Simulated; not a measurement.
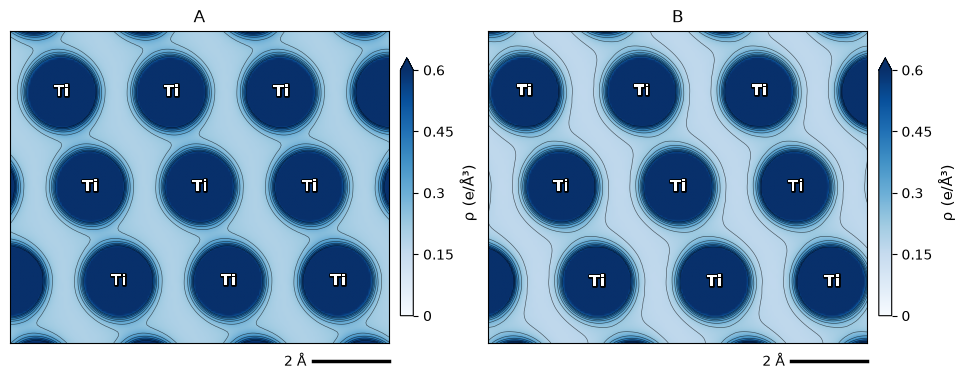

Ti. The valence charge density (pseudo) of two cells that differ in size and shape, on the (010) plane of each (indices in the axes of the calculation cell), at one length scale and on one colour scale: B has 17.9 Å³ an atom and A 15.4.

Level of theory: DFT PBE, scalar-relativistic, plane waves, PAW.

Question: What changes from the larger cell to the smaller?

Answer: From the larger cell to the smaller, the shortest Ti–Ti contact goes from 2.67 to 2.59 Å, and the density at its midpoint from 0.23 to 0.26 e/Å³; the pressure goes from −3.9 to 14 GPa.

PAW datasets: the set soft_1.

Of two timed runs behind this (PBE single point), the shorter took 37 s of wall time and the longer 38 s, on one thread of Arm Neoverse N1. The hosts were shared with other jobs. The program was a development build.
